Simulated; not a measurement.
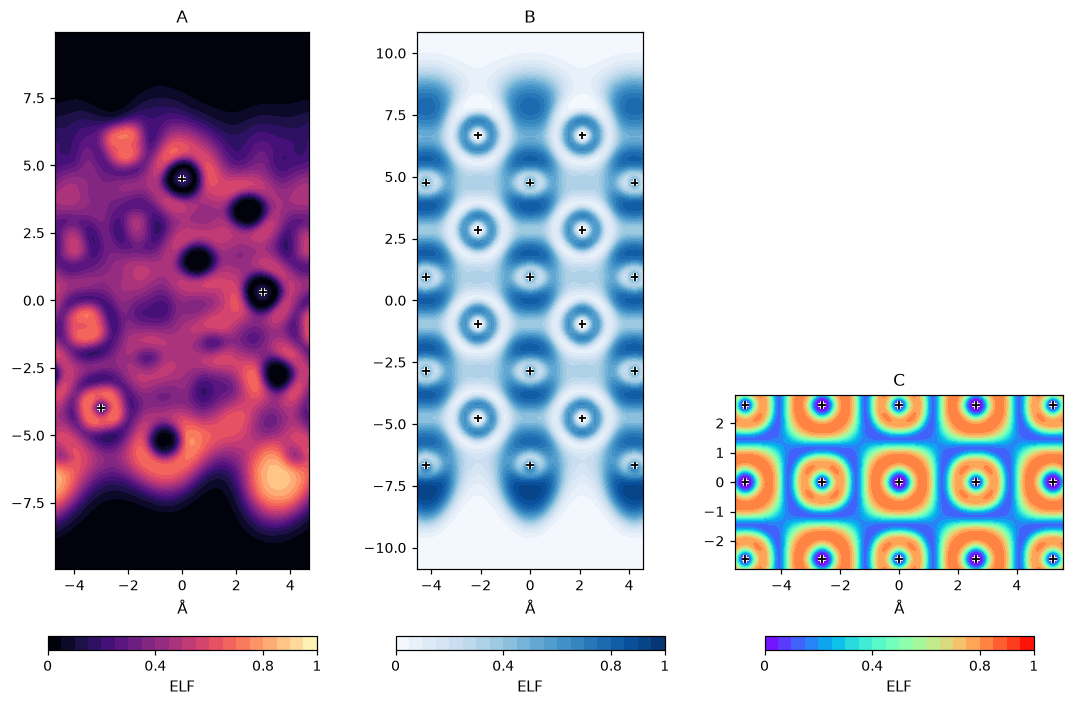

The electron localisation function of 3 systems, each on a plane through atoms (crosses mark nuclei in the plane).

Theory: DFT PBE, scalar-relativistic, plane waves, PAW.

System 1: Al₃Ru₂ (slab), the (110) plane of the calculation cell, a cut from vacuum to vacuum. Not relaxed (largest force component 1.5 eV/Å); computed without spin polarisation.

System 2: TiSi (slab), the (100) plane of the calculation cell, a cut from vacuum to vacuum. Not relaxed (largest force component 0.6 eV/Å); computed without spin polarisation.

System 3: ZrS, the (001) plane of the conventional cell. Space group Fm-3m.

Question: Which map belongs to which system?

Answer: Panel A is system 1, Al₃Ru₂: the plane holds Ru and Al. Panel B is system 2, TiSi: the plane holds Si and Ti. Ti–Si (2.85 Å): the ELF peaks at about 0.70 in the valence shell of Si, 1.0 Å from its nucleus, and is about 0.35 at the midpoint. Panel C is system 3, ZrS: the plane holds Zr and S. Zr–S (2.61 Å): the ELF peaks at about 0.85 in the valence shell of S, 0.8 Å from its nucleus, and is about 0.25 at the midpoint: no localised pair shows between them.

Wall-clock times: PBE cell relaxation (2 atoms), 16 s on one thread of Arm Neoverse V1; PBE single point (2 runs, 16 to 20 atoms), 36 to 74 s each on 2 threads of Intel Xeon 6975P-C (Granite Rapids). Each time covers all that its run computed. The hosts were shared, and the program was a development build.
